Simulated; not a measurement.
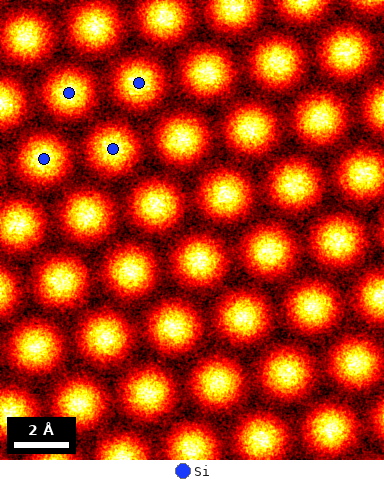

Dark-field STEM-like image of Si (Imma, No. 74) along [010]. Simulated incoherent Z contrast: every atom adds Z^1.7 spread by a probe of 1.30 Å full width; channelling and multiple scattering are left out. The probe carries 15 % of its weight in a tail 2.5 times as wide. The display is stretched by a gamma of 0.8; percentages refer to the linear signal. Shot noise was added. Structure: the input geometry of an electronic-structure calculation (not necessarily at equilibrium).

Coloured dots in one corner mark the columns of the model.

> Interpret the image.

The projected structure repeats with a cell of 2.55 × 2.59 Å, 120°. All columns are alike (Si). The shortest distance between visible columns is 2.55 Å in projection. Along the beam the structure repeats every 4.74 Å (by the cell; the image doesn't show it).

Cost: the run behind this (2 atoms in its input) took 3.6 s (wall time) on 2 threads of Arm Neoverse V1, with a peak memory of 0.38 GiB. The host was shared, and the program was a development build.
